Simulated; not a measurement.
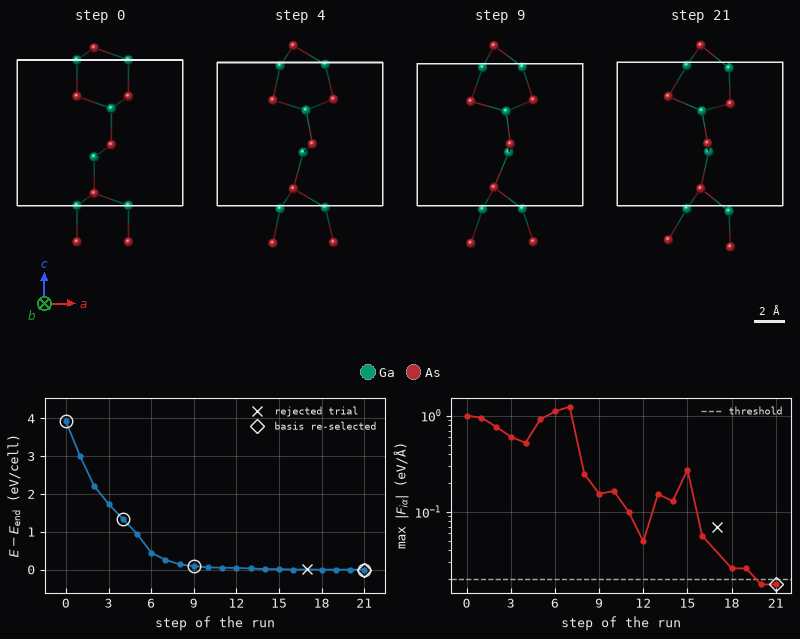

Frames of a relaxation of a wire of composition GaAs, marked on the history of the run. A ball-and-stick model of the cell of the calculation, with the vacuum cut short, seen along the b axis.

Case: wire along [1 1 1], 12 atoms a period.

The calculation used DFT PBE, scalar-relativistic, plane waves, PAW.

Input file:
```yaml
crystal:
  lattice:
    - [12.5, 0.0, 0.0]
    - [0.0, 13.4, 0.0]
    - [0.0, 0.0, 9.9512979906]
  atoms:
    - { symbol: Ga, position: [0.6407326058, 0.5, 0.0], spin: 0.3 }
    - { symbol: As, position: [0.5469108686, 0.3484104331, 0.4166666667], spin: 0.3 }
    - { symbol: As, position: [0.3592673942, 0.6515895669, 0.75], spin: 0.3 }
    - { symbol: Ga, position: [0.4530891314, 0.5, 0.3333333333], spin: 0.3 }
    - { symbol: As, position: [0.5469108686, 0.6515895669, 0.4166666667], spin: 0.3 }
    - { symbol: As, position: [0.3592673942, 0.3484104331, 0.75], spin: 0.3 }
    - { symbol: Ga, position: [0.3592673942, 0.3484104331, 0.0], spin: 0.3 }
    - { symbol: Ga, position: [0.5469108686, 0.6515895669, 0.6666666667], spin: 0.3 }
    - { symbol: As, position: [0.4530891314, 0.5, 0.0833333333], spin: 0.3 }
    - { symbol: Ga, position: [0.3592673942, 0.6515895669, 0.0], spin: 0.3 }
    - { symbol: Ga, position: [0.5469108686, 0.3484104331, 0.6666666667], spin: 0.3 }
    - { symbol: As, position: [0.6407326058, 0.5, 0.75], spin: 0.3 }
basis:
  ecutwfc: 420
kpoints:
  mp_grid: { grid: [1, 1, 6] }
hamiltonian:
  xc: pbe
scf:
  occupations: { method: gaussian, width: 0.05 }
output:
  forces: true
  stress: true
  eigenvalues: true
  populations: true
  write_density: true
  write_potential: true
  elf: true
  volumetric_format: npy
magnetization:
  spin_polarized: true
relax:
  adjacent_minimum: "off"
  f_tol: 0.02
  max_steps: 45
  cell: { fix: [a, b, alpha, beta, gamma], stress_tol: 0.03 }
```

Launched with:
```bash
dft run input.yaml --threads 4 --pin off --max-ram 11264MiB --backend cpu --events-out ev --progress --plain --runs-dir out
```

> What happens along the run?

Over 19 accepted moves (21 points after the start) the energy falls by 3.920 eV per cell of the calculation. Largest force component: 1 eV/Å at the start, 0.018 eV/Å at the end. The line search rejected the trial step at point 17 of the run, counted from 0. At 1 point the geometry stayed and the basis and grid were re-selected for the new cell (energy shift of 0.8 meV per cell of the calculation at most each time). Ga4 moves most relative to the centre of the atoms: 1.08 Å. Largest moves by element: Ga 1.08 Å, As 1.03 Å. Along the periodic axis the drawn cell goes c 9.951 → 9.792 Å (−1.6 %). Among the contacts that change: As3–As6 4.063 → 2.386 Å, As2–Ga4 2.488 → 2.385 Å, Ga4–As9 2.488 → 2.588 Å, As2–Ga11 2.488 → 2.399 Å. New near contacts form, among them: As3–As6 (4.06 → 2.39 Å). Among the angles between lasting bonds that change: As2–Ga4–As5 109.5° → 152.0°, Ga8–As12–Ga11 109.5° → 72.6°, Ga7–As6–Ga11 109.5° → 81.0°. The program noted that the starting moments weren't kept. Energy changes below include the shifts from bases selected anew. From step 0 to 4: Ga4 moves most (0.72 Å), energy −2.580 eV per cell of the calculation. From step 4 to 9: As atoms move most (0.53 Å), energy −1.248 eV per cell of the calculation. From step 9 to 21: Ga1 moves most (0.49 Å), energy −92.1 meV per cell of the calculation.

The PBE cell relaxation behind this (12 atoms in its input) took 7.9 min of wall time on 4 threads of AMD EPYC 9R45 (Zen 5), with a peak memory of 4.1 GiB. The host was shared with other jobs. The program was a development build.
